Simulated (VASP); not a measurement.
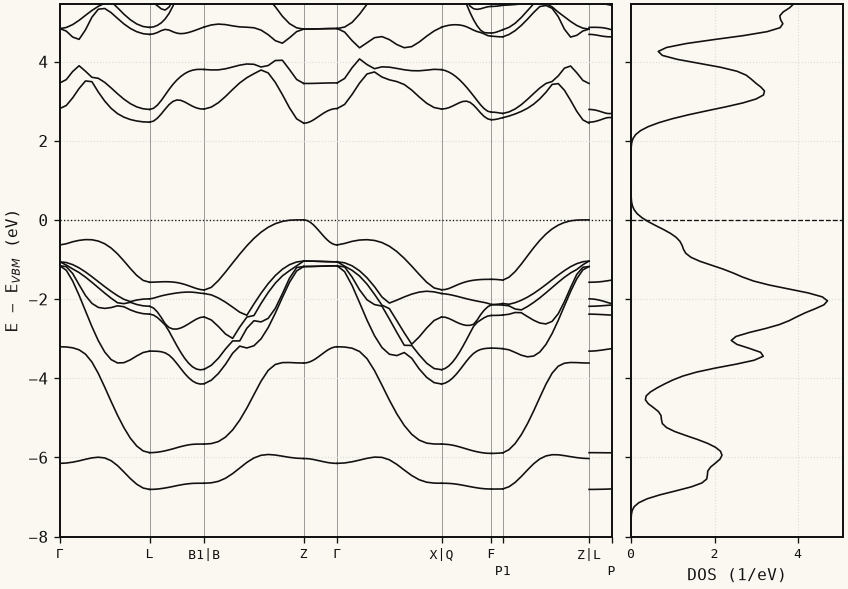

Band structure and density of states. Energies are counted from the top of the valence band. The DOS curve is built from the levels of the k mesh with Gaussians 0.55 eV wide, which also blur the band edges; ripples of that width can come from the mesh.

### What lattice type does the k path imply?

A rhombohedral lattice: the path Γ–L–B1|B–Z–Γ–X|Q–F–P1–Z|L–P runs through the special points of its Brillouin zone.

This input was run:

POSCAR:
```
GaSe
1.0
    1.8870902652      1.0895120726      8.7046986292
   -1.8870902652      1.0895120726      8.7046986292
    0.0000000000     -2.1790241452      8.7046986292
Se Ga
2 2
Direct
    0.5759746700      0.5759746700      0.5759746700
    0.7576723700      0.7576723700      0.7576723700
    0.9535395200      0.9535395200      0.9535395200
    0.0468134400      0.0468134400      0.0468134400
```

INCAR.step1:
```
ALGO = Normal ; EDIFF = 1E-5
ENCUT = 520 ; GGA = PE
ISIF = 2 ; ISMEAR = 0
LASPH = T ; LCHARG = F
LREAL = F ; LWAVE = T
NBANDS = 27 ; NELM = 100
PREC = Accurate ; SIGMA = 0.02
```

INCAR.step2:
```
ALGO = Normal ; EDIFF = 1E-6
ENCUT = 520 ; ISIF = 2
ISMEAR = 0 ; ISTART = 1
LASPH = T ; LCHARG = F
LREAL = F ; LWAVE = F
METAGGA = MBJ ; NBANDS = 27
NELM = 100 ; PREC = Accurate
SIGMA = 0.02
```

KPOINTS:
```
k-points
0
Gamma
  8 8 8
```

KPOINTS_OPT:
```
path GLB1,BZGX,QFP1Z,LP
15
line-mode
reciprocal
 0.0000000000  0.0000000000  0.0000000000  G
 0.5000000000  0.0000000000  0.0000000000  L

 0.5000000000  0.0000000000  0.0000000000  L
 0.5000000000  0.1771106304 -0.1771106304  B1

 0.8228893696  0.5000000000  0.1771106304  B
 0.5000000000  0.5000000000  0.5000000000  Z

 0.5000000000  0.5000000000  0.5000000000  Z
 0.0000000000  0.0000000000  0.0000000000  G

 0.0000000000  0.0000000000  0.0000000000  G
 0.3385553152  0.0000000000 -0.3385553152  X

 0.6614446848  0.3385553152  0.0000000000  Q
 0.5000000000  0.5000000000  0.0000000000  F

 0.5000000000  0.5000000000  0.0000000000  F
 0.6614446848  0.6614446848  0.1771106304  P1

 0.6614446848  0.6614446848  0.1771106304  P1
 0.5000000000  0.5000000000  0.5000000000  Z

 0.5000000000  0.0000000000  0.0000000000  L
 0.8228893696  0.3385553152  0.3385553152  P
```

System: GaSe, space group R3m (No. 160), 4 atoms in the primitive cell.

Level of theory: TB-mBJ, VASP PAW PBE potentials, release 64 (Se, Ga_d), no spin polarisation, no spin-orbit coupling, 8×8×8 k mesh, 520 eV cutoff, Gaussian smearing of 0.02 eV; code VASP 6.6.1.

### Is there a gap? Give its size, its kind and where the band edges lie.

The bands leave a gap. The gap along this path is 2.44 eV and direct: both edges lie at Z. At L the lowest conduction band lies only 0.03 eV higher.

### How much do the top valence band and the lowest conduction band disperse along the path?

The top valence band spans 1.8 eV and the lowest conduction band 1.3 eV.

### How many bands meet at the valence-band top?

The top valence level at Z is a single band, not degenerate (spin aside).

The PAW data sets were made with another functional. Spin-orbit coupling is left out, which matters for Se. This is a model potential built to give gaps, with no total energy. Most measured crystals of this composition in the Crystallography Open Database have another space group (No. 187). In reduced coordinates of the cell that was run, L is (0.5, 0, 0), B1 is (0.5, 0.177, −0.177), B is (0.823, 0.5, 0.177), Z is (0.5, 0.5, 0.5), X is (0.339, 0, −0.339), Q is (0.661, 0.339, 0), F is (0.5, 0.5, 0), P1 is (0.661, 0.661, 0.177) and P is (0.823, 0.339, 0.339).

Run time: the TB-mBJ band structure behind this (4 atoms in its input) took 44 min on one MPI rank of Intel Xeon 6975P-C (Granite Rapids). Launch command: `mpirun -np 1 vasp_std > vasp.out`. The host was shared, so the time is rough.
